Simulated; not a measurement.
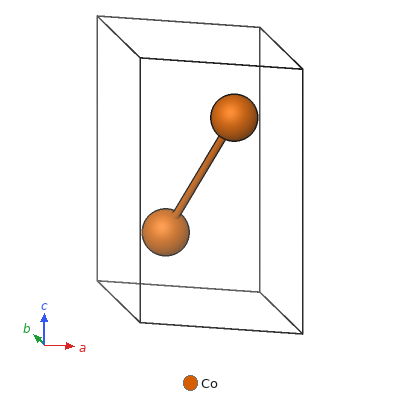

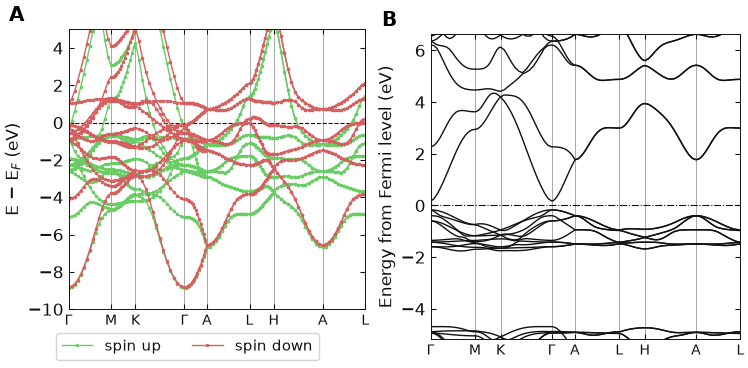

The first picture shows a structure, the second two computed band structures of different materials (energies from the Fermi level, put mid-gap where there is a gap). The structure was calculated with DFT, PBEsol, all-electron LAPW, scalar-relativistic, spin-polarised.

Question: Which plot belongs to the structure shown?

Answer: A. The structure is Co, space group P6_3/mmc (No. 194), 2 atoms in the cell, and the calculation gives a metal. The other plot: B is CuCl, space group P6_3mc, 4 atoms in the cell (PBEsol, gap 0.3 eV).

Time and hardware: of two timed runs behind this, the shorter took 2 min of wall time and the longer 2.5 min, on one thread of Arm Neoverse V1 or Arm Neoverse V2. Shared hosts; development build.
